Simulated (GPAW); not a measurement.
# ZnS (F-43m) in GPAW: notebook

The runs below take ZnS through single point, electron localisation function, with PBE, LDA.

Program: GPAW 26.7.0. These are calculated values, not measurements. Logs are shortened: lines on timing, memory, paths and dates and some standing lists are left out, and cuts for length are marked. The log counts tension as positive stress, the text compression.

**The experiment to reproduce.**

“Electronic, vibrational, and thermodynamic properties of ZnS (zincblende and rocksalt structure)”, 2009, arxiv:0911.5022 quotes, for a bulk crystal of ZnS at 19 K: band gap 3.85 eV (direct).

The runs below are set against these values where they give the same quantity.

**1. Starting point**

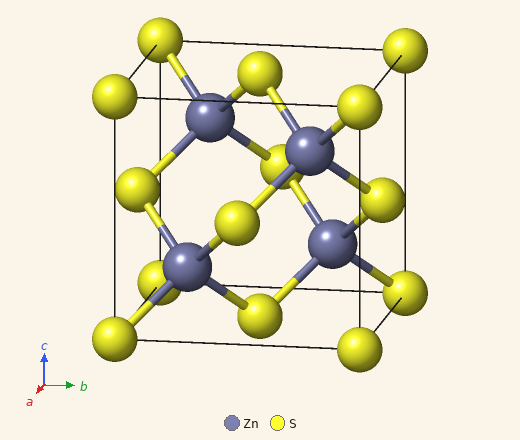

The structure, seen slightly off an axis (zinc blue, sulfur yellow).

**2. Single point, PBE (volume scaled by 1.04)**

The input, run.py:

```python
from ase import Atoms
from ase.dft.bandgap import bandgap
from ase.io import write
from ase.units import GPa
from gpaw import GPAW, PW

atoms = Atoms(['Zn', 'S'],
              cell=[[0.0, 2.7375567091, 2.7375567091],
                    [2.7375567091, 0.0, 2.7375567091],
                    [2.7375567091, 2.7375567091, 0.0]],
              scaled_positions=[[0.75, 0.75, 0.75],
                                [0.0, 0.0, 0.0]],
              pbc=True)

calc = GPAW(mode=PW(400),
            xc='PBE',
            kpts={'size': (7, 7, 7), 'gamma': True},
            occupations={'name': 'fermi-dirac', 'width': 0.05},
            nbands=18,
            convergence={'density': 1e-05, 'energy': 1e-05},
            maxiter=80,
            txt='gpaw.txt')
atoms.calc = calc
energy = atoms.get_potential_energy()
forces = atoms.get_forces()
stress = atoms.get_stress()
calc.write('gs.gpw')
write('result.traj', atoms)
print(f'Energy: {energy:.6f} eV')
print('Forces (eV/A):')
print(forces.round(4))
print('Stress (GPa):', (stress / GPa).round(3))
print('Fermi level:', round(calc.get_fermi_level(), 4), 'eV')
print(f'Gap: {bandgap(calc)[0]:.4f} eV, direct: {bandgap(calc, direct=True)[0]:.4f} eV')
```

Potentials or basis: GPAW PAW data sets (gpaw-data 1.2.1), pw.

On the command line:

```bash
OMP_NUM_THREADS=1 python run.py
```

gpaw.txt:

```text
__  _  _
 | _ |_)|_||  |
 |__||  | ||/\| - 26.7.0

Input parameters:
  mode=PW(ecut=400.0),
  convergence={'density': 1e-05, 'energy': 1e-05},
  kpts=MonkhorstPack(size=(7, 7, 7), gamma=True),
  maxiter=80,
  nbands=18,
  occupations=Occupations(name='fermi-dirac', width=0.05),
  xc=XC(name='PBE')

Diagonalizing LCAO Hamiltonian
Converting LCAO to pw mode

                    Zn

       S

Atoms  # Å, Bohr magnetons
|   | symbol |        x |        y |        z |    initial magnetic moments |
|---|--------|----------|----------|----------|-----------------------------|
| 0 |     Zn | 4.106335 | 4.106335 | 4.106335 | ( 0.0000,  0.0000,  0.0000) |
| 1 |      S | 0.000000 | 0.000000 | 0.000000 | ( 0.0000,  0.0000,  0.0000) |

Unit cell  # Å
| periodic |        x |        y |        z |  lengths |    angles |
|----------|----------|----------|----------|----------|-----------|
|      yes | 0.000000 | 2.737557 | 2.737557 | 3.871490 | 60.000000 |
|      yes | 2.737557 | 0.000000 | 2.737557 | 3.871490 | 60.000000 |
|      yes | 2.737557 | 2.737557 | 0.000000 | 3.871490 | 60.000000 |

Number of symmetries: 24
Symmetry operations  # r_c * U_cc + t_c -> r_c
|    | kind |            matrix            |
|----|------|------------------------------|
|  0 |  E   |  1, 0, 0,  0, 1, 0,  0, 0, 1 |
|  1 |  σ   |  1, 0, 0,  0, 0, 1,  0, 1, 0 |
|  2 |  σ   |  1, 0,-1,  0, 1,-1,  0, 0,-1 |
|  3 |  C3  |  1, 0,-1,  0, 0,-1,  0, 1,-1 |
|  4 |  C3  |  1,-1, 0,  0,-1, 1,  0,-1, 0 |
|  5 |  σ   |  1,-1, 0,  0,-1, 0,  0,-1, 1 |
|  6 |  σ   |  0, 1, 0,  1, 0, 0,  0, 0, 1 |
|  7 |  C3  |  0, 1, 0,  0, 0, 1,  1, 0, 0 |
|  8 |  C2  |  0, 1,-1,  1, 0,-1,  0, 0,-1 |
|  9 |  S4  |  0, 1,-1,  0, 0,-1,  1, 0,-1 |
| 10 |  C3  |  0, 0, 1,  1, 0, 0,  0, 1, 0 |
| 11 |  σ   |  0, 0, 1,  0, 1, 0,  1, 0, 0 |
| 12 |  S4  |  0, 0,-1,  1, 0,-1,  0, 1,-1 |
| 13 |  C3  |  0, 0,-1,  0, 1,-1,  1, 0,-1 |
| 14 |  S4  |  0,-1, 1,  1,-1, 0,  0,-1, 0 |
| 15 |  C2  |  0,-1, 1,  0,-1, 0,  1,-1, 0 |
| 16 |  C3  |  0,-1, 0,  1,-1, 0,  0,-1, 1 |
| 17 |  S4  |  0,-1, 0,  0,-1, 1,  1,-1, 0 |
| 18 |  S4  | -1, 1, 0, -1, 0, 1, -1, 0, 0 |
| 19 |  C3  | -1, 1, 0, -1, 0, 0, -1, 0, 1 |
| 20 |  C3  | -1, 0, 1, -1, 1, 0, -1, 0, 0 |
| 21 |  S4  | -1, 0, 1, -1, 0, 0, -1, 1, 0 |
| 22 |  σ   | -1, 0, 0, -1, 1, 0, -1, 0, 1 |
| 23 |  C2  | -1, 0, 0, -1, 0, 1, -1, 1, 0 |

BZ-sampling:
  Number of BZ points: 343
  Number of IBZ points: 20

  Monkhorst-Pack size: [7, 7, 7]
  Monkhorst-Pack shift: [0, 0, 0]

K-points  # in reciprocal-cell coordinates
|     |                                coordinates |     weight |
|-----|--------------------------------------------|------------|
|   0 | (  0.00000000,   0.00000000,   0.00000000) | 0.00291545 |
|   1 | (  0.14285714,   0.14285714,   0.00000000) | 0.01749271 |
|   2 | (  0.14285714,   0.14285714,   0.14285714) | 0.02332362 |
|   3 | (  0.28571429,   0.14285714,   0.14285714) | 0.03498542 |
|   4 | (  0.28571429,   0.28571429,   0.00000000) | 0.01749271 |
|   5 | (  0.28571429,   0.28571429,   0.14285714) | 0.06997085 |
|   6 | (  0.28571429,   0.28571429,   0.28571429) | 0.02332362 |
|   7 | (  0.42857143,  -0.28571429,  -0.28571429) | 0.03498542 |
|   8 | (  0.42857143,   0.28571429,  -0.42857143) | 0.13994169 |
|   9 | (  0.42857143,   0.28571429,  -0.28571429) | 0.06997085 |
| ... |                                            |            |
|  19 | (  0.42857143,   0.42857143,   0.42857143) | 0.02332362 |

Plane wave coefficients: 757
Cutoff: 400.0 eV

Spin-components: 1 (collinear spins)
Bands:           18
Projectors:      11
Spin-degeneracy: 2
Datatype:        complex128

Density:
  Valence electrons: 18.0
  Components: 1
  Grid points: [18 18 18]
  Charge: 0.0  # |e|

Potential:
  Grid points: [18 18 18]

species:
  Zn:
    name:    Zinc
    Z:       30.0
    valence: 12
    core:    18
    charge:  0.0  # [|e|]
    compensation charges:
      type: gauss
      rc: 0.37  # [Å]
      lmax: 2
    cutoffs:
      filter: 2.14  # [Å]
      core: 2.28  # [Å]
    projectors
    | kind |    occ | energy [eV] | rcut [Å] |
    |------|--------|-------------|----------|
    |   4s |  2.000 |      -5.977 |    1.286 |
    |   4p |  0.000 |      -1.117 |    1.270 |
    |   3d | 10.000 |     -10.142 |    1.180 |
    |    s |        |      21.234 |    1.286 |
    |    p |        |      26.095 |    1.270 |
    |    d |        |      17.070 |    1.180 |

    Using partial waves for Zn as LCAO basis

  S:
    name:    Sulfur
    Z:       16.0
    valence: 6
    core:    10
    charge:  0.0  # [|e|]
    compensation charges:
      type: gauss
      rc: 0.24  # [Å]
      lmax: 2
    cutoffs:
      filter: 1.77  # [Å]
      core: 1.66  # [Å]
    projectors
    | kind |    occ | energy [eV] | rcut [Å] |
    |------|--------|-------------|----------|
    |   3s |  2.000 |     -17.254 |    0.974 |
    |   3p |  4.000 |      -7.008 |    0.979 |
    |    s |        |       9.957 |    0.974 |
    |    p |        |      20.203 |    0.979 |
    |    d |        |       0.000 |    0.900 |

    Using partial waves for S as LCAO basis

Reference energy: -59718.946550  # eV

eigensolver:
  PPCG
  Converge bands: occupied
  niter=2

density mixing:
  MSR1-Mixer
  Pratt-step length: 0.05
  Maximum mixing coefficient: 0.75
  Old densities: 10
  SVD Regularization: 0.005
  Good broyden scale: 1.0
  Trust region scale: 1.0
  Backstep threshold: 4.0
  History deletion threshold: 6.0
  Fourier metric: weight=20.0, sigma=0.015

occupation numbers:
  Fermi-Dirac:
    width: 0.0500  # eV

poisson solver:
  ecut: 3200.0  # eV

xc functional:
  name: PBE with 2 nearest neighbor stencil

convergence criteria:
- Maximum integral of absolute [dens]ity change: 1e-05 electrons / valence electron
- Maximum [total energy] change in last 3 cyles: 1e-05 eV / valence electron
- Maximum integral of absolute [eigenst]ate change: 4e-08 eV^2 / valence electron
maximum number of iterations: 80

SCF iterations
|iter     | |      energy | eigst |  dens |
|---------|-|-------------|-------|-------|
|iter:   1| |   -7.247341 | -0.19 |       |
|iter:   2| |   -7.159830 | -1.89 | -1.18 |
|iter:   3| |   -6.872215 | -1.52 | -1.22 |
|iter:   4| |   -6.871539 | -2.79 | -1.79 |
|iter:   5| |   -6.872652 | -3.92 | -2.23 |
|iter:   6| |   -6.872573 | -4.41 | -2.99 |
|iter:   7| |   -6.872591c| -5.43 | -3.49 |
|iter:   8| |   -6.872596c| -5.88 | -3.87 |
|iter:   9| |   -6.872596c| -8.39c| -4.85 |
|iter:  10| |   -6.872596c| -7.97c| -5.40c|

Converged in 10 steps
Energy contributions relative to reference atoms: (reference = -59718.946550)

Energy contributions:
  Kinetic:           9.618468
  Coulomb:          -8.298518
  Zero:              0.018676
  External:          0.000000
  Xc:               -8.211221
  Entropy:          -0.000000
  Spinorbit:         0.000000
  ----------------------------
  Free energy:      -6.872596
  Extrapolated:     -6.872596

dipole moment: (-14.821377, -14.821377, -14.821377)  # |e|*Ang

Fermi level: 4.290
Eigenvalues  # (at kpt = [0.000, 0.000, 0.000])
| band index |      eig [eV] | occ [0-2] |
|------------|---------------|-----------|
|          0 |        -9.538 |     2.000 |
|          1 |        -2.828 |     2.000 |
|          2 |        -2.828 |     2.000 |
|          3 |        -2.828 |     2.000 |
|          4 |        -2.377 |     2.000 |
|          5 |        -2.377 |     2.000 |
[... 10 lines left out ...]
|         16 |        17.744 |     0.000 |
|         17 |        17.744 |     0.000 |

Gap: 1.936 eV
Transition (v -> c):
  (s=0, k=0, n=8, [0.00, 0.00, 0.00]) -> (s=0, k=0, n=9, [0.00, 0.00, 0.00])
No difference between direct/indirect transitions

Forces  # eV/Ang
|        x |        y |        z |
|----------|----------|----------|
| -0.00000 | -0.00000 |  0.00000 |  # Zn   0
|  0.00000 | -0.00000 | -0.00000 |  # S    1

Stress tensor  # eV/Ang^3
|         x |         y |         z |
|-----------|-----------|-----------|
|  0.013266 | -0.000000 | -0.000000 |
| -0.000000 |  0.013266 |  0.000000 |
| -0.000000 |  0.000000 |  0.013266 |

# Writing to gs.gpw (mode='')
```

It took 7.7 s on 1 thread of Arm Neoverse V1, shared host; peak memory 0.13 GiB.

These settings aren't checked as converged: the numbers below hold their error.

What came out:

```yaml
Free_energy: -6.8726 eV
Pressure: -2.1 GPa
Band_gap_on_the_k_mesh: 1.94 eV, direct
```

Caveat: the cutoff is short for stress and forces, so pressures can be off by a GPa or more.

**3. Electron localisation function, LDA**

The input, run.py:

```python
from ase.dft.bandgap import bandgap
from ase.io import write
from ase.spacegroup import crystal
from ase.units import Bohr, GPa
from gpaw import GPAW, PW, setup_paths
from gpaw.elf import elf_from_dft_calculation

setup_paths.insert(0, '.')

# Zn 4c
# S 4a
atoms = crystal(['Zn', 'S'],
                basis=[[0.25, 0.25, 0.25],
                       [0.0, 0.0, 0.0]],
                spacegroup=216, setting=1,  # F-43m
                cellpar=[5.404, 5.404, 5.404, 90.0, 90.0, 90.0],
                primitive_cell=True)

calc = GPAW(mode=PW(510),
            xc='LDA',
            kpts={'size': (5, 5, 5), 'gamma': True},
            occupations={'name': 'fermi-dirac', 'width': 0.01},
            nbands=18,
            convergence={'density': 1e-05, 'energy': 1e-05},
            maxiter=150,
            txt='gpaw.txt')
atoms.calc = calc
energy = atoms.get_potential_energy()
forces = atoms.get_forces()
stress = atoms.get_stress()
calc.write('gs.gpw')
write('result.traj', atoms)
print(f'Energy: {energy:.6f} eV')
print('Forces (eV/A):')
print(forces.round(4))
print('Stress (GPa):', (stress / GPa).round(3))
print('Fermi level:', round(calc.get_fermi_level(), 4), 'eV')
print(f'Gap: {bandgap(calc)[0]:.4f} eV, direct: {bandgap(calc, direct=True)[0]:.4f} eV')

# fields on the real-space grid
write('density.cube', atoms, data=calc.get_pseudo_density() * Bohr**3)
write('potential.cube', atoms, data=calc.get_electrostatic_potential())
write('elf.cube', atoms, data=elf_from_dft_calculation(calc).data)
```

Potentials or basis: PAW data sets generated in the run's folder for this functional, pw.

On the command line:

```bash
gpaw-setup -f LDA S Zn
OMP_NUM_THREADS=1 python run.py
```

It took 5.2 s on 1 thread of Arm Neoverse V2, shared host; peak memory 0.13 GiB.

Results (log left out):

```yaml
Free_energy: -8.2563 eV
Pressure: -5.0 GPa
Band_gap_on_the_k_mesh: 1.86 eV, direct
```

Levels at points of the mesh, in eV from the valence-band top:
```csv
k point,band 5,band 6,band 7,band 8,band 9,band 10,band 11,band 12,band 13,band 14
"(0.00, 0.00, 0.00)",-5.98,-5.98,0.00,0.00,0.00,1.86,6.21,6.21,6.21,11.50
```

Axes a, b and c in the maps are those of the conventional cell.

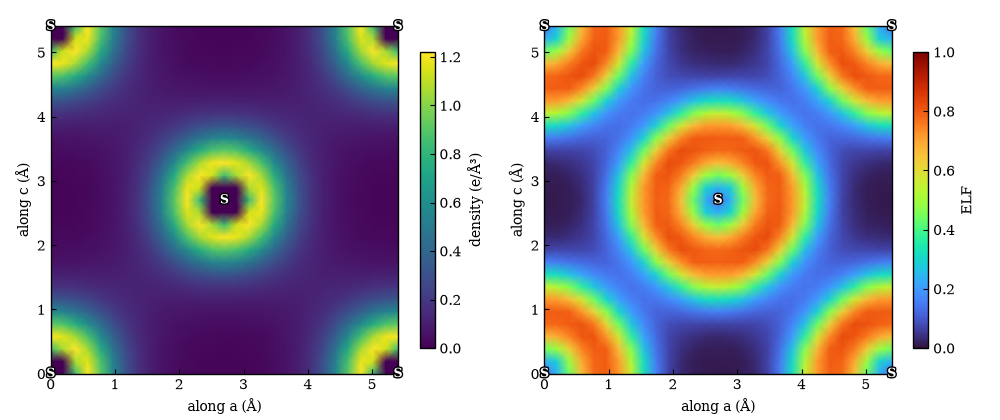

Density (left) and ELF (right) in the ac plane at y = 0.000 (fractional), which holds S. Only atoms in the plane are labelled. Both are smooth PAW fields of the valence electrons: close to the nuclei they are not physical.

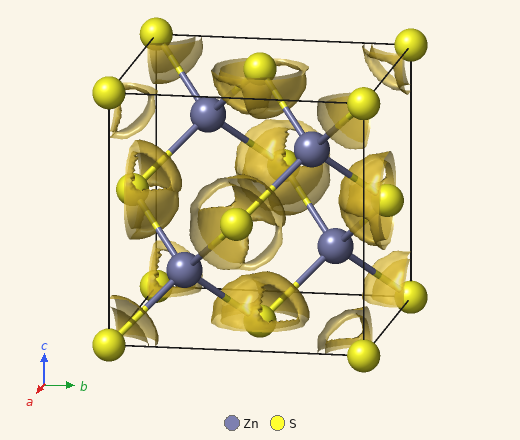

Surface of ELF = 0.79, just under the lower of the main maxima, in one cell; it is cut at the cell's faces.

Maxima of ELF: 0.85 on the S–Zn line, 0.8 Å from S.

Caveat: the k mesh is coarse; the cutoff is short for stress and forces, so pressures can be off by a GPa or more.

**4. How close it comes**

Step 3. Measured gap of ZnS: 3.85 eV (direct; 19 K; quoted in “Electronic, vibrational, and thermodynamic properties of ZnS (zincblende and rocksalt structure)”, 2009, arxiv:0911.5022). This calculation gives 1.86 eV (-1.99 eV). The value is that of LDA, without temperature or zero-point motion. Semilocal functionals fall short of measured gaps as a rule.
